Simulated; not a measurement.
```
Eu Cu S F
1.0
    -3.87821    3.87821    0.00000
    -3.87821   -3.87821    0.00000
     0.00000    0.00000    8.57384
Eu Cu S F
4 4 4 4
Direct
  0.25000 0.25000 0.32535
  0.75000 0.75000 0.32535
  0.75000 0.25000 0.67465
  0.25000 0.75000 0.67465
  0.50000 0.00000 0.00000
  0.00000 0.50000 0.00000
  0.50000 0.50000 0.00000
  0.00000 0.00000 0.00000
  0.25000 0.25000 0.83481
  0.75000 0.75000 0.83481
  0.75000 0.25000 0.16519
  0.25000 0.75000 0.16519
  0.50000 0.00000 0.50000
  0.00000 0.50000 0.50000
  0.00000 0.00000 0.50000
  0.50000 0.50000 0.50000
```

Space group P4/nmm; Hubbard U of 4 eV on Eu f and 4 eV on Cu d only; spin-polarised.

Theory: DFT PBEsol+U, scalar-relativistic, plane waves, PAW.

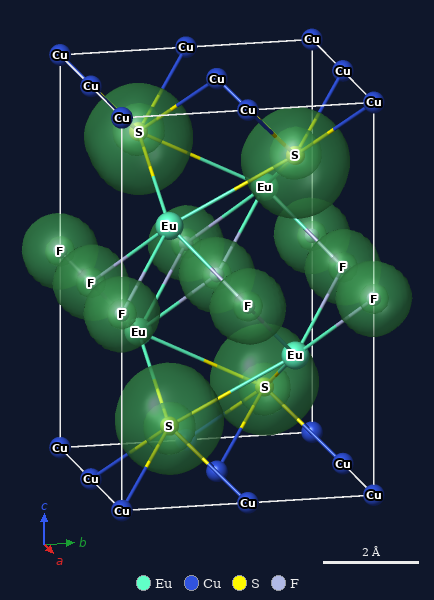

EuCuSF. Isosurface of the electron localisation function at 0.7 (green), seen slightly off an axis. Core shells and regions of very low density are left out. Sticks mark near contacts.

In a PAW calculation such maps are meaningful between the atoms, not at the nuclei.

Where are the electrons localised?

The ELF exceeds this value in four regions wrapped around F (the valence shell of each) and four regions wrapped around S (the valence shell of each), counted in one cell of 16 atoms. Any copies at cell faces, edges or corners count once. Profiles from the grid: Cu–S (2.40 Å): the ELF peaks at about 0.85 in the valence shell of S, 0.8 Å from its nucleus, and is about 0.40 at the midpoint. Eu–F (2.45 Å): the ELF is about 0.10 at the midpoint: no shared electron pair shows on this line.

How are the moments arranged in this solution?

Parallel moments (a ferromagnetic arrangement) in this solution; site moments Eu: +6.7 μB (×4) in one cell of 16 atoms.

Metal or insulator at this level of theory?

It is gapped, with a Kohn–Sham gap of 1.6 eV at the computed k-points (the band edges may lie off the mesh, which would make the gap smaller).

The PBEsol+U single point behind this (16 atoms in its input) took 5 s of wall time on 8 threads of Intel Xeon at 2.6 GHz (Ice Lake), with a peak memory of 1.3 GiB. Command: `dft run input.yaml --threads 8 --pin off --max-ram 14336MiB --backend cpu --events-out ev --progress --plain --runs-dir out`. The host was shared, and the program was a development build.
